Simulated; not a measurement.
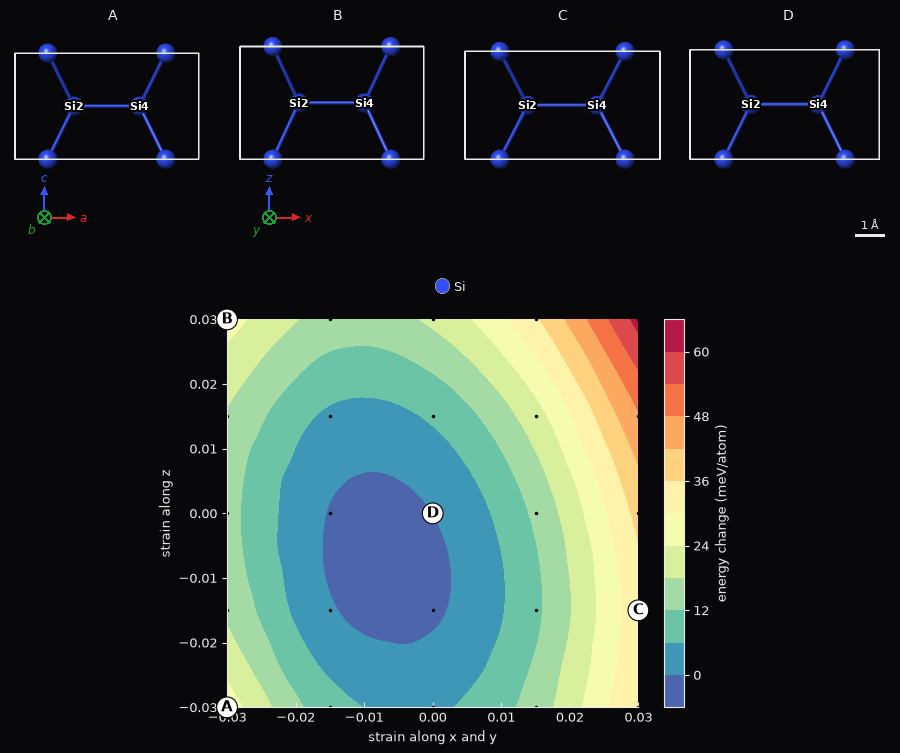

Crystalline Si (I4/mmm): the cell is strained equally along x and y and separately along z, with the atoms kept at their fractional coordinates. x, y and z are the Cartesian axes of the input. The map is interpolated between the computed points (dots). The lettered frames are marked on it. A ball-and-stick model of the conventional cell (2 times the calculation's cell), seen along the b axis. Lengths and directions refer to the drawn axes.

These are results of DFT LDA, scalar-relativistic, plane waves, PAW, not measurements. (plane-wave cutoff 420 eV; k-point mesh 10 × 10 × 10; occupations gaussian; smearing width 0.03 eV; no spin polarisation). Energies (free energies at the smearing named) are counted from the cell as listed in its source, which wasn't relaxed.

Where is the lowest point of the map, and what else does it tell?

In pairs of (strain along x and y; strain along z): the lowest computed point lies at (0.000, −0.015) (−0.8 meV/atom), the highest at (0.030, 0.030) (62.1 meV/atom). The valley is tilted: raising the in-plane strain is made harder by raising the strain along z. Over the ranges scanned the energy rises more along the first axis, the in-plane strain. The pressure runs from −7.7 GPa at (0.030, 0.030) to 7.2 GPa at (−0.030, −0.030). The band gap on the mesh, 0.27 eV in the reference, closes at 8 of the 25 computed points. The frames lie at A (−0.030, −0.030): 26.9 meV/atom, B (−0.030, 0.030): 26.2 meV/atom, C (0.030, −0.015): 33.9 meV/atom, D (0.000, 0.000): 0.0 meV/atom.

Run times: 25 of the runs behind this (LDA single point; inputs of 4 atoms) took 6.7 to 17 s of wall time each (median 13 s), on one thread of Intel Xeon Platinum 8259CL (Skylake/Cascade Lake) or Intel Xeon at 2.5 GHz (Skylake/Cascade Lake). Launch command: `dft run input.yaml --threads 1 --pin off --max-ram 2560MiB --backend cpu --events-out ev --progress --plain --runs-dir out`. The hosts were shared, and the program was a development build.
